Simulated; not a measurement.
**TlCl: density, localisation and related maps**

```xyz
2
Lattice="3.9176 0.0000 0.0000 0.0000 3.9176 0.0000 0.0000 0.0000 3.9176" Properties=species:S:1:pos:R:3 pbc="T T T"
Tl    0.0000    0.0000    0.0000
Cl    1.9588    1.9588    1.9588
```

Space group Pm-3m.

Method: Kohn-Sham DFT of a periodic cell, PBE with D3(BJ), built-in PAW.

In a PAW calculation such maps are meaningful between the atoms, not at the nuclei.

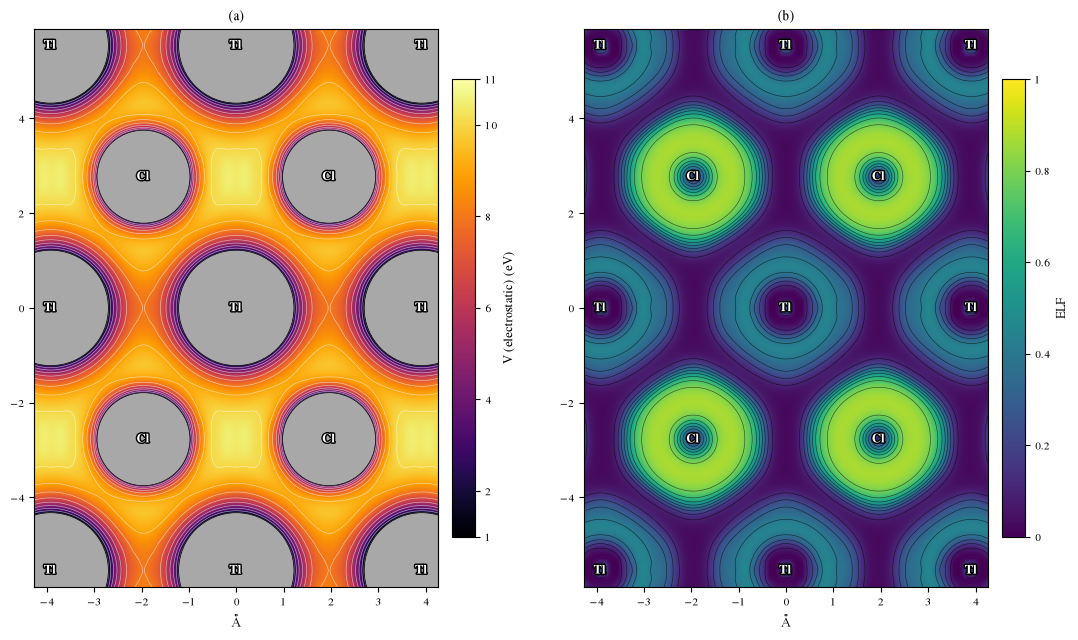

Figure 1. (a) electrostatic potential energy of an electron; (b) ELF on the (011̄) plane of the conventional cell. Grey discs cover the atomic cores in the potential map.

What does the map show?

Atoms in the plane: Tl and Cl. Tl–Cl (3.39 Å): the ELF is about 0.10 at the midpoint; no shared electron pair shows on this line. Outside the cores the potential energy rises away from the atoms and is highest about 1.8 Å from the nearest atoms; its zero is arbitrary.

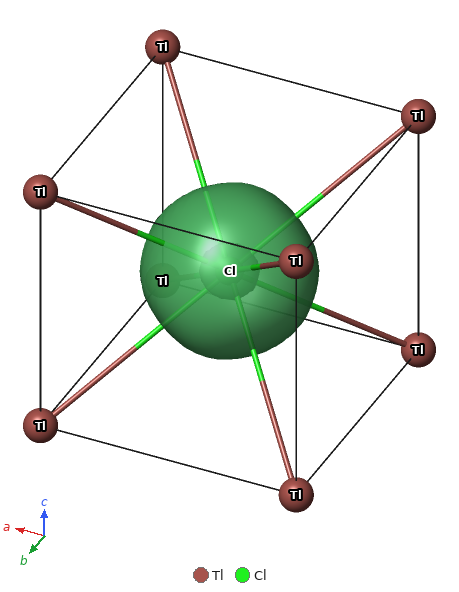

Figure 2. Isosurface of the electron localisation function at 0.7 (green), seen at an oblique angle. Only the valence region is drawn (cores and ρ < 0.01 e/Å³ removed). Sticks mark near contacts.

What do the ELF domains correspond to?

At this value the surface marks out one region wrapped around Cl (its valence shell), counted in one cell of 2 atoms. Regions shared between cells count once.

Metal or insulator at this level of theory?

It is gapped, with a Kohn–Sham gap of 2.6 eV at the computed k-points, an upper bound to the gap of this method.

The PBE+D3(BJ) cell relaxation behind this (2 atoms in its input) took 7.8 s of wall time on 2 threads of Intel Xeon at 2.5 GHz (Skylake/Cascade Lake), with a peak memory of 0.35 GiB. Launch command: `dft run input.yaml --threads 2 --pin off --max-ram 5632MiB --backend cpu --events-out ev --progress --plain --runs-dir out`. The host was shared with other jobs. The program was a development build.
